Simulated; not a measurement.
## Si3N4: band-structure calculation (part 1 of 2)

System: Si3N4 (14 atoms in the cell).
Method: DFT, PBE0, plane waves, PAW, no spin polarisation.

The structure derives from a Materials Project entry. The geometry comes from this level: r2SCAN.

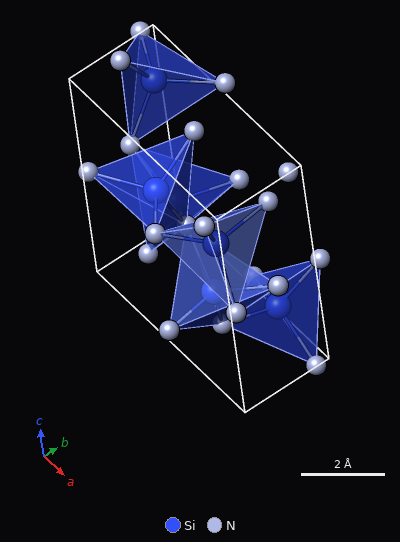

**Figure 1.** The structure (polyhedral view of the cell of the calculation, seen slightly off an axis; polyhedra are completed across the faces of the cell). An atom can appear more than once, as a periodic image.

The input
```yaml
crystal:
  lattice:
    - [-3.2213760741, 3.2213760741, 3.2213760741]
    - [3.2213760741, -3.2213760741, 3.2213760741]
    - [3.2213760741, 3.2213760741, -3.2213760741]
  atoms:
    - { symbol: Si, position: [0.375, 0.25, 0.625] }
    - { symbol: Si, position: [0.625, 0.375, 0.25] }
    - { symbol: Si, position: [0.875, 0.125, 0.75] }
    - { symbol: Si, position: [0.25, 0.625, 0.375] }
    - { symbol: Si, position: [0.75, 0.875, 0.125] }
    - { symbol: Si, position: [0.125, 0.75, 0.875] }
    - { symbol: "N", position: [0.5, 0.0, 0.0625071014] }
    - { symbol: "N", position: [0.5625071014, 0.5, 0.0] }
    - { symbol: "N", position: [0.9374928986, 0.9374928986, 0.9374928986] }
    - { symbol: "N", position: [0.0, 0.5625071014, 0.5] }
    - { symbol: "N", position: [0.4374928986, 0.4374928986, 0.4374928986] }
    - { symbol: "N", position: [0.0, 0.0625071014, 0.5] }
    - { symbol: "N", position: [0.5, 0.0, 0.5625071014] }
    - { symbol: "N", position: [0.0625071014, 0.5, 0.0] }
kpoints:
  mp_grid: { grid: [4, 4, 4] }
  band_path:
    path:
      - [0.0, 0.0, 0.0]
      - [0.5, -0.5, 0.5]
      - [0.0, 0.0, 0.5]
      - [0.25, 0.25, 0.25]
      - [-0.005208, 0.333333, 0.333333]
      - [0.145833, 0.145833, -0.145833]
      - [0.0, 0.0, 0.2]
    npoints: 1
hamiltonian:
  xc: pbe0
scf:
  occupations: { method: fixed }
  n_extra_bands: 7
output:
  forces: true
  stress: true
  eigenvalues: true
  write_density: true
  write_potential: true
  elf: true
  volumetric_format: npy
```

The program's output
```
Warning: output.stress: scf.convergence.dr2_threshold = 1e-7 eV (the SCF's general default) is looser than the 1.4e-9 eV advised for a printed stress (1e-10 eV for each atom of the cell: 14). What an SCF threshold leaves in a stress goes as its square root, and in the free energy as the threshold itself, and one threshold admits the most on a small cell: of the crystals measured, under no hybrid functional and no lock of the moments, on runs that ended without the residual-converged pass, on stresses that held no estimate of that error, the worst erred by over 100 MPa in a component at 1e-7 eV an atom and by under 5 at 1e-10. Set scf.convergence.dr2_threshold to 1.4e-9 eV or tighter. The threshold is an SCF's pass mark: one that does not reach it within its budget of iterations ends unconverged, or closes short of it on a stop that the run arms, and scf.convergence.dr2_threshold's page says what that costs each kind of run
Warning: output.stress: scf.exx.energy_threshold = 1e-6 eV is looser than the 1.4e-7 eV advised for a stress under a hybrid functional (1e-8 eV for each atom of the cell: 14). Every SCF of the exchange loop can meet its threshold on dr2 while the loop round them stops early: no threshold on dr2 bounds what that leaves in the stress. Set scf.exx.energy_threshold to 1.4e-7 eV or tighter. The threshold is the loop's pass mark: a loop that does not reach it within its budget of cycles ends unconverged, and scf.exx.energy_threshold's page has the law
scf.n_extra_bands = 7 over 32 filled bands (N_el = 64.0): the run solves 39 bands
Engine: dft, x86_64-unknown-linux-gnu
Pseudopotentials: kind: paw
Pseudopotential: Si, paw, valence charge 4, recommended cutoff 420 eV (normal), Si.paw
Pseudopotential: N, paw, valence charge 5, recommended cutoff 420 eV (normal), N.paw
Functional definition: PBE0
  parameter a = 0.25
  parameter kappa = 0.804
  parameter beta = 0.06672455060314922
  exchange = (1 - a)*pbe_x(kappa = kappa, mu = beta*pi^2/3) + a*exact_x
  correlation = pbe_c(beta = beta)
davidson cushion auto → on  (no smearing: the cushion is to keep the highest requested band from converging to the state above it; pin scf.eigensolver.cushion to override)
Crystal: 14 atoms, lattice volume = 133.716 Å³
Basis set: ecut = 420 eV, 2587 PW (Γ), exchange–correlation on 80×80×80 points (8 copies of the dense FFT grid, shifted against one another)
Bands: 39, of which v1, the nominal top of the filled ones, is band 32 counted from 1 (31 counted from 0)
Symmetry: 24 space group operations
Space group: I-43d (ITA 220), of the structure as read, at distance tolerance 5.1e-5 Å
k-points: 8 of 64 (time reversal used)
Non-local potential: Si, projectors of the file, l = 0: 2, l = 1: 2, l = 2: 2
Non-local potential: N, projectors of the file, l = 0: 2, l = 1: 2, l = 2: 1
PAW form: soft (Blöchl's): semilocal exchange-correlation on the pseudo side does not see the compensation charge
PAW frozen core: Si, regenerated for the run's functional, and the local potential with it (the file was generated under x = pbe(κ = 0.804, μ = 0.2195149727645171), c = pbe(β = 0.06672455060314922))
PAW frozen core: N, regenerated for the run's functional, and the local potential with it (the file was generated under x = pbe(κ = 0.804, μ = 0.2195149727645171), c = pbe(β = 0.06672455060314922))
PAW one-centre angular grid: Si, 110 points (default); XC on 64 Gauss nodes
PAW one-centre angular grid: N, 110 points (default); XC on 64 Gauss nodes
Initial density: superposition of atomic densities (neutral atoms: chi_scale 0, normalization atom), corrected by the library's trained network
Initial wavefunctions: pseudopotential atomic-orbital guess
Functional: x = pbe(κ = 0.804, μ = 0.2195149727645171), c = pbe(β = 0.06672455060314922), warm-up for x = 0.75 pbe(κ = 0.804, μ = 0.2195149727645171) + 0.25 exact, c = pbe(β = 0.06672455060314922)
SCF iter   1: F=—  HF=-6900.354543 eV  |F-HF|=—  |Δ(HF+E_count)|=         —  Δρ=2.47e-3  dr2=3.16e-3  ethr=1.77e-3  ⟨swp⟩=8.9  Hψ=1623  notcnv=0
preconditioner: auto → none  [insulator: Δε(μ)=4.140 eV  Ē_g=13.095 eV  n_scr=42 (ndim 8)  ℏωp=25.7 eV  f_vac=0.000]
SCF iter   2: F=-6900.358852 eV  HF=-6900.358391 eV  |F-HF|=4.60e-4  |Δ(HF+E_count)|=   3.85e-3  Δρ=1.20e-3  dr2=5.58e-4  ethr=4.93e-6  ⟨swp⟩=6.8  Hψ=1246  notcnv=0  defer=2
SCF 1 stopped early in 2 iterations: F = -6900.358852 eV  dr2 = 5.58e-4
  greatest PAW one-centre occupation: 0.789 electrons in one spin orbital (limit 2), on the N atom at site 13 (counted from 0), in its partial waves of l = 0
Initial density: handed on by an earlier stage of this run
Initial wavefunctions: those handed on with the density
Functional: x = 0.75 pbe(κ = 0.804, μ = 0.2195149727645171) + 0.25 exact, c = pbe(β = 0.06672455060314922)
Exchange kernel: α = 0.2500, full range, Wigner–Seitz truncation, v(0) = 14506.8336 eV·Å³, q-mesh 4×4×4, nearest image of the exchange supercell L = 22.32 Å, pair-density grid 24×24×24, without the augmentation charges, whose exchange is taken in its separable form by FFT convolution over the k-point mesh (sized by the pseudopotential files, 32×32×32 at the most), smooth part of the exact exchange by density-matrix convolution in up to 2.32 GiB of GPU memory as planned if the GPU has room (build and FFT work areas not counted)
Frozen-core exchange: fock
SCF iter   1: F=—  HF=-6905.289777 eV  |F-HF|=—  |Δ(HF+E_count)|=         —  Δρ=6.81e-3  dr2=3.74e-2  ethr=8.71e-6  ⟨swp⟩=7.9  Hψ=1611  notcnv=0
preconditioner: auto → none  [insulator: Δε(μ)=6.293 eV  Ē_g=15.957 eV  n_scr=42 (ndim 8)  ℏωp=25.7 eV  f_vac=0.000]
SCF iter   2: F=—  HF=-6905.276526 eV  |F-HF|=—  |Δ(HF+E_count)|=   1.33e-2  Δρ=3.33e-3  dr2=9.09e-3  ethr=8.71e-6  ⟨swp⟩=3.4  Hψ=1000  notcnv=0
SCF iter   3: F=—  HF=-6905.304625 eV  |F-HF|=—  |Δ(HF+E_count)|=   2.81e-2  Δρ=1.36e-3  dr2=2.86e-3  ethr=8.71e-6  ⟨swp⟩=3.6  Hψ=933  notcnv=0
iter 4 solved again at ethr=3.88e-7 eV; its pass at ethr=4.27e-6 eV (dr2=2.49e-4 eV) is discarded
SCF iter   4: F=—  HF=-6905.303787 eV  |F-HF|=—  |Δ(HF+E_count)|=   8.39e-4  Δρ=4.65e-4  dr2=3.12e-4  ethr=3.88e-7  ⟨swp⟩=2.0  Hψ=1662  notcnv=0
SCF iter   5: F=—  HF=-6905.304323 eV  |F-HF|=—  |Δ(HF+E_count)|=   5.36e-4  Δρ=1.70e-4  dr2=3.06e-5  ethr=3.88e-7  ⟨swp⟩=4.5  Hψ=973  notcnv=0
SCF iter   6: F=-6905.304318 eV  HF=-6905.304319 eV  |F-HF|=6.77e-7  |Δ(HF+E_count)|=   4.32e-6  Δρ=5.48e-5  dr2=7.37e-6  ethr=4.01e-8  ⟨swp⟩=2.0  Hψ=688  notcnv=0
SCF 2 stopped early in 6 iterations: F = -6905.304318 eV  dr2 = 7.37e-6
  Residual-converged pass: ⟨swp⟩=4.0  Hψ=1053  notcnv=0  max |occ|·‖R‖ = 5.8e-6 eV (tolerance 6.7e-6 eV)  dr2=7.23e-6  dr2_onsite=2.48e-7  max |Δocc| = 0.0e0
  greatest PAW one-centre occupation: 0.790 electrons in one spin orbital (limit 2), on the N atom at site 11 (counted from 0), in its partial waves of l = 0
hybrid outer 1: dexx = +3.489e-2 eV, tail = 5.57e-5 eV
Exchange kernel: α = 0.2500, full range, Wigner–Seitz truncation, v(0) = 14506.8336 eV·Å³, q-mesh 4×4×4, nearest image of the exchange supercell L = 22.32 Å, pair-density grid 24×24×24, without the augmentation charges, whose exchange is taken in its separable form by FFT convolution over the k-point mesh (sized by the pseudopotential files, 32×32×32 at the most), smooth part of the exact exchange by density-matrix convolution in up to 2.32 GiB of GPU memory as planned if the GPU has room (build and FFT work areas not counted)
Frozen-core exchange: fock
SCF iter   1: F=—  HF=-6905.304224 eV  |F-HF|=—  |Δ(HF+E_count)|=         —  Δρ=6.06e-5  dr2=4.80e-6  ethr=4.35e-7  ⟨swp⟩=3.8  Hψ=739  notcnv=0
preconditioner: auto → none  [insulator: Δε(μ)=6.300 eV  Ē_g=15.962 eV  n_scr=42 (ndim 8)  ℏωp=25.7 eV  f_vac=0.000]
SCF iter   2: F=—  HF=-6905.304223 eV  |F-HF|=—  |Δ(HF+E_count)|=   1.30e-6  Δρ=2.06e-5  dr2=4.30e-7  ethr=6.56e-9  ⟨swp⟩=4.6  Hψ=969  notcnv=0
SCF iter   3: F=—  HF=-6905.304224 eV  |F-HF|=—  |Δ(HF+E_count)|=   7.55e-7  Δρ=6.66e-6  dr2=1.98e-8  ethr=4.86e-10  ⟨swp⟩=5.6  Hψ=1001  notcnv=0  defer=2
SCF iter   4: F=—  HF=-6905.304224 eV  |F-HF|=—  |Δ(HF+E_count)|=   1.03e-9  Δρ=3.51e-6  dr2=1.31e-8  ethr=2.86e-11  ⟨swp⟩=3.0  Hψ=956  notcnv=0
SCF iter   5: F=-6905.304224 eV  HF=-6905.304224 eV  |F-HF|=6.47e-10  |Δ(HF+E_count)|=   4.33e-9  Δρ=9.24e-7  dr2=2.20e-9  ethr=1.82e-11  ⟨swp⟩=3.0  Hψ=761  notcnv=0
SCF 3 converged in 5 iterations: F = -6905.304224 eV  dr2 = 2.20e-9
  Residual-converged pass: ⟨swp⟩=3.0  Hψ=818  notcnv=0  max |occ|·‖R‖ = 9.9e-7 eV (tolerance 1.2e-6 eV)  dr2=2.05e-9  dr2_onsite=6.89e-11  max |Δocc| = 0.0e0
  greatest PAW one-centre occupation: 0.790 electrons in one spin orbital (limit 2), on the N atom at site 12 (counted from 0), in its partial waves of l = 0
```

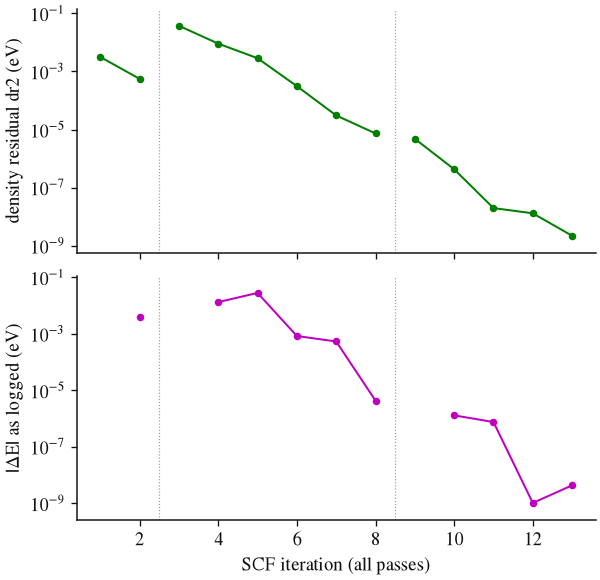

**Figure 2.** Convergence of the self-consistent field: density residual dr2 and size of the energy change against the SCF iteration. The run starts with a semilocal functional; after that each stretch between dotted lines is one SCF of the hybrid functional between two exact rebuilds of the exchange operator by the outer loop. Early passes are stopped at a loose threshold. The passes take 2, 6 and 5 iterations.

```
hybrid outer 2: dexx = +1.091e-6 eV, tail = 1.63e-8 eV, Δε = 2.45e-3 eV (about 5.19e-5 eV left of the loop's levels), ΔF = 8.99e-4 eV/Å (tail 2.30e-4)
NSCF: frozen V_eff on 7 k-points
hybrid SCF converged: 2 outer / 11 inner (+2 warm-up), last move |dexx| = 1.09e-6 eV, tail = 1.63e-8 eV
Stability not checked: this state was not tested for a lower state beside it, because the functional holds exact exchange (a hybrid, or Hartree-Fock), whose exchange loop this test does not read (fock_operator; see scf.lower_state_search)
Free energy (F): -6905.304224 eV
Frozen-core exchange: fock
Harris-Foulkes:  -6905.304224 eV  (|F-HF|=6.47e-10)
Internal energy: -6905.304224 eV  (E = F + TS)
E sigma→0 (E₀):  -6905.304224 eV
Fermi energy:    8.174365 eV
--- Per-component energies (eV) ---
  E_band       = 27.394778
  E_kinetic    = 1357.597282
  E_local      = -1735.694287  (includes V_loc(G=0)·N_el)
  E_nonlocal   = 498.778649
  E_hartree    = 558.725662
  E_xc         = -641.421610
  E_vxc        = -708.516274  (∫ρ·V_xc dr)
  E_exx        = -175.978075  (= α·E_x^exact, valence–valence)
  E_paw        = -4115.264580  (= ΣΔE_a)
  E_vpaw       = -150.266358  (= ΣTr[D̂ρ^β])
  E_aug_tail   = 0.000822  (compensation charges beyond the density's cutoff)
  E_ewald      = -2651.536892
  E_core_change = -0.511204  (= ΣΔE_core)
  E_smearing   = -0.000000  (= −TS)
  E_closure    = 0.000009  (closes the sum)
  Σ components = -6905.304224   (vs F -6905.304224, Δ=0.00e0)
--- Forces (eV/Å), atoms counted from 1 ---
  atom   1  Si     0.00000000    -0.00000000     0.00000000
  atom   2  Si     0.00000000    -0.00000000    -0.00000000
  atom   3  Si    -0.00000000    -0.00000000     0.00000000
  atom   4  Si     0.00000000     0.00000000    -0.00000000
  atom   5  Si    -0.00000000    -0.00000000     0.00000000
  atom   6  Si    -0.00000000    -0.00000000    -0.00000000
  atom   7  N     -0.00224195    -0.00224195     0.00224195
  atom   8  N      0.00224195    -0.00224195    -0.00224195
  atom   9  N      0.00224195     0.00224195     0.00224195
  atom  10  N     -0.00224195     0.00224195    -0.00224195
  atom  11  N      0.00224195     0.00224195     0.00224195
  atom  12  N     -0.00224195     0.00224195    -0.00224195
  atom  13  N     -0.00224195    -0.00224195     0.00224195
  atom  14  N      0.00224195    -0.00224195    -0.00224195
  max |Σ_I F_I| component: 1.02e-16 eV/Å
--- Stress (GPa, compression-positive) ---
       -1.180292       0.000000       0.000000
       -0.000000      -1.180292      -0.000000
        0.000000       0.000000      -1.180292
  P = ⅓ Tr σ = -1.1803 GPa (-11.803 kbar)
--- Band table (eV; the first three rows and the last of 8) ---
  k-point 0: bands = ["-11.7162", "-8.5929", "-8.5929", "-8.5929", "-8.0532", "-8.0532", "-8.0532", "-7.3267", "-2.3278", "-2.3278", "-1.1624", "-1.1624", "-1.1624", "2.1468", "2.1468", "2.1468", "2.3859", "3.9691", "3.9691", "4.0035", "4.0035", "4.0035", "5.1831", "5.1831", "5.1831", "6.1342", "6.1342", "6.1342", "8.0312", "8.0312", "8.0312", "8.1004", "15.0247", "15.0247", "15.1997", "15.1997", "15.1997", "15.3626", "16.4329"]
```

Timing: the PBE0 single point behind this (14 atoms in its input) took 45 s (wall time) on one NVIDIA H100 GPU, with 2 threads of AMD EPYC 7R13 (Zen 3). The host was shared, so the time is rough. The program was a development build.
